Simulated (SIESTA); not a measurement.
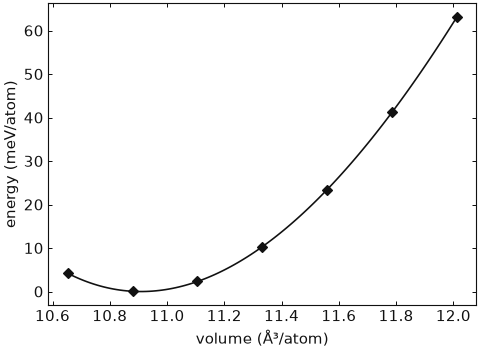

The figure shows the energy against volume.

How it was computed, with SIESTA 5.4.2: DFT in numerical atomic orbitals with pseudopotentials, collinear spins; energies at scaled volumes of the given cell, shape and fractions fixed, counted from the fit's minimum, third-order Birch-Murnaghan fit. Level: LDA, collinear spin.

Q: For which of these solids was it computed?
A. NiO₂, R-3m (No. 166)
B. CrN, P-6m2 (No. 187)
C. SrVO₃, Pm-3m (No. 221)

A: C, SrVO₃: energy from 0.04 meV/atom to 63.19 meV/atom, V0 10.91 Å³/atom, B0 215 GPa. The others give: CrN, energy from 0.88 meV/atom to 48.86 meV/atom, V0 7.724 Å³/atom, B0 424 GPa; NiO₂, energy from 0.12 meV/atom to 67.62 meV/atom, V0 15.13 Å³/atom, B0 147 GPa.

For CrN, limits of the calculation: mulliken charges of long orbitals; the atomic fractions, and in a volume scan the shape, are frozen while scaling, which makes layered, chain and framework solids too stiff.

For NiO₂, limits of the calculation: mulliken charges of long orbitals; short basis over semicore shells; the atomic fractions, and in a volume scan the shape, are frozen while scaling, which makes layered, chain and framework solids too stiff.

For SrVO₃, limits of the calculation: mulliken charges of long orbitals.

Wall time of the runs, where recorded: LDA single point (11 runs, 2 to 3 atoms), 3.8 to 5.5 min each; LDA equation of state (3 runs, 2 to 5 atoms), 24 to 35 min each. They ran on one thread of various Arm Neoverse and Intel Xeon processors. This isn't a like-for-like benchmark. The hosts were shared with other jobs.
